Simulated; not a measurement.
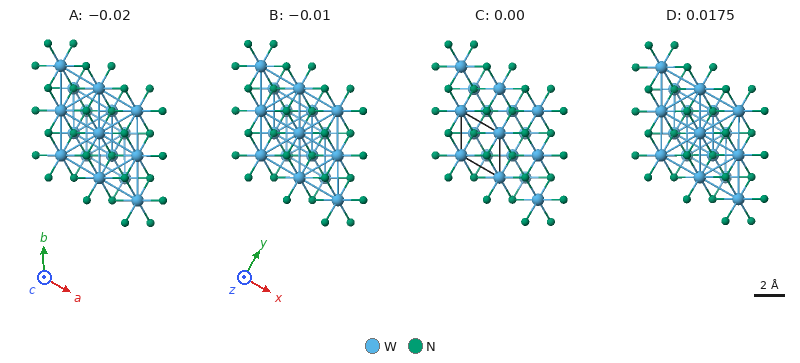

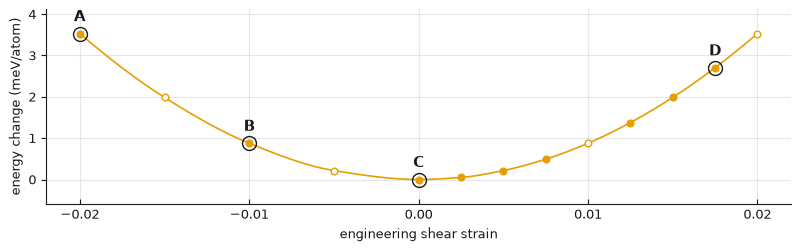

A scan of solid WN$_{2}$ (R-3m): the cell is strained in shear in the xy plane, with the atoms kept at their fractional coordinates. x, y and z are the Cartesian axes of the input. The lettered frames are marked on the plot. Hollow markers are points alike by symmetry, not computed again. The picture is a ball-and-stick view of the conventional cell (3 times the calculation's cell), repeated 2 × 2 × 1 with one cell outlined, seen along the c axis. Lengths and directions refer to the drawn axes.

The calculation used an electronic-structure code, DFT PBEsol, scalar-relativistic, plane waves, PAW. Settings: plane-wave cutoff 420 eV; k-point mesh 12 × 12 × 12; occupations gaussian; smearing width 0.03 eV; no spin polarisation. Energies (free energies at the smearing named) are counted from the relaxed crystal.

**Describe the profile.**

The lowest computed point lies at the strain 0.00 (0.00 meV/atom). The curvature at zero strain, (1/V) d²E/dε², is about 210 GPa; it is C₆₆ with clamped ions. The distortion takes the space group from R-3m to P-1. At the strain −0.02 the cell of the drawing goes b 2.992 → 3.017 Å, γ 120.0° → 120.9°.

Cost: 9 of the runs behind this (PBEsol single point; inputs of 3 atoms) took 9.8 to 44 s of wall time each (median 29 s), on one thread of Arm Neoverse V1. Launch command: `dft run input.yaml --threads 1 --pin off --max-ram 2560MiB --backend cpu --events-out ev --progress --plain --runs-dir out`. The hosts were shared with other jobs. The program was a development build.
